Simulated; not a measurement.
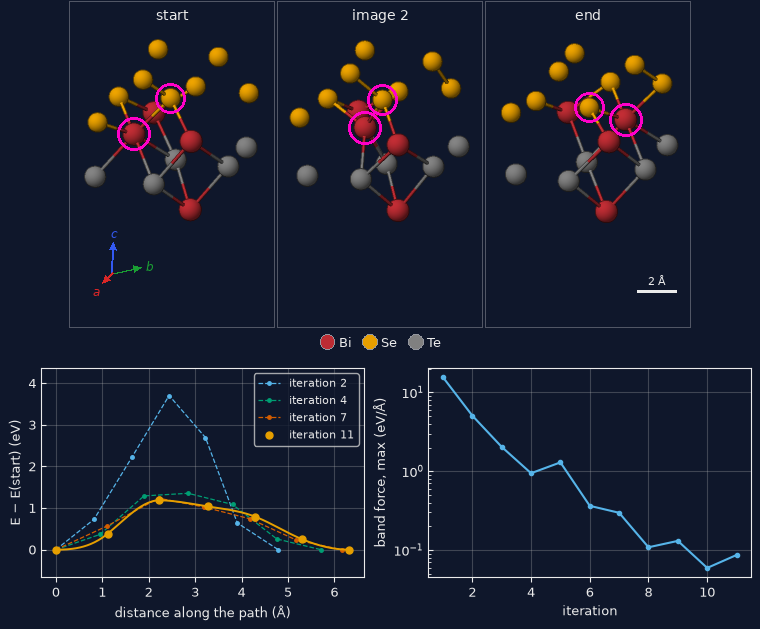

A search for the minimum-energy path of a defect cell of composition Bi₇Te₄Se₈ with a Bi vacancy (19 atoms in the cell) by the nudged elastic band. Images are numbered from 0 (start) to 6 (end). The plot follows the band through its iterations. Style: ball-and-stick. Shown: the atoms within 5.1 Å of the middle of the path, slightly off an axis. The atoms that move most are ringed. Bonds to atoms that aren't drawn are left out.

Computed with DFT, PAW plane waves, PBE. Settings: plane-wave cutoff 420 eV; k-point mesh 2 × 2 × 2; Fermi-Dirac smearing 0.1 eV; 5 movable images; climbing image; force threshold 0.1 eV/Å; iteration limit 40.

Did the band converge, and can the barrier be trusted?

Answer. The run is converged, with reservations. The band converged in 11 iterations. The largest component of the band force went from 16 to 0.087 eV/Å. The climbing image converged on the top of the path. Its curvatures weren't checked. The force threshold of 0.1 eV/Å is loose, so the barrier is approximate. The first iteration put the highest image at 7.85 eV. The two ends have the same energy, and the highest point, image 2, lies 1.19 eV above the start.

Limits of the set-up: the cell has an odd number of electrons but was run without spin polarisation; the k-point mesh may be coarse for a cell with partly filled bands; the periodic images lie only 8.3 Å apart, so the values are limited by the cell's size.

The run took 6.9 min on 4 threads of AMD EPYC 9R45 96-Core Processor (Zen 5), with other jobs on the host, peak memory 4.9 GiB.
